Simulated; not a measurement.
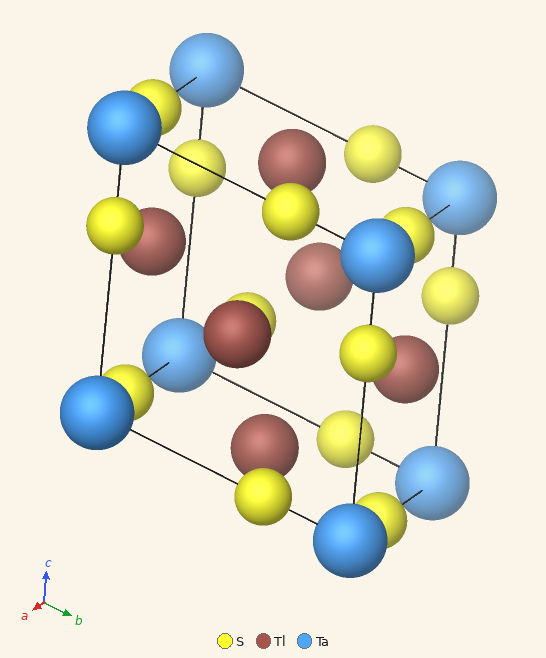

An orthographic spheres-only view of the structure, slightly off an axis. The outline marks the simulation cell.

Setup: DFT, PAW plane waves, PBE; 420 eV cutoff, a 5×5×5 k-point mesh, Fermi-Dirac smearing of 0.1 eV, no spin polarisation.

**Predict the Bader charges.**

Ta +1.93 e; Tl +0.59 e; S -0.92 e.

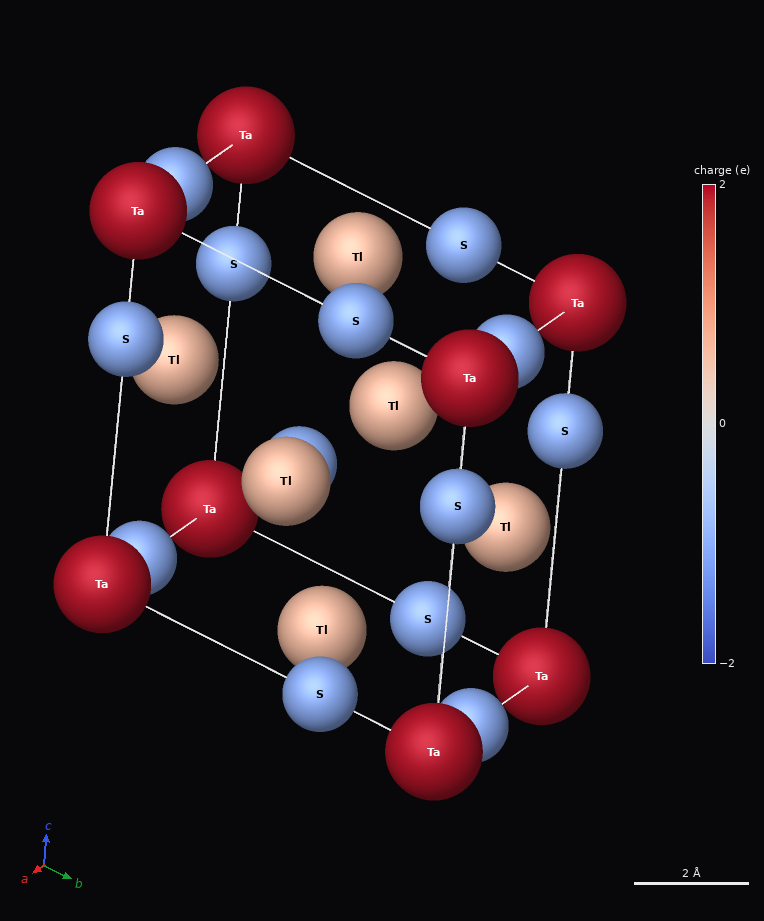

The atoms coloured by those charges.

Its origin is a structure as deposited in the Crystallography Open Database, scaled to 100.4 % of the listed volume. The atoms were relaxed in a fixed cell with DFT, PAW plane waves, PBE.

Run time: the run behind this (8 atoms in its input) needed 49 s (wall time) on 2 threads (processor not recorded). The program was a development build.
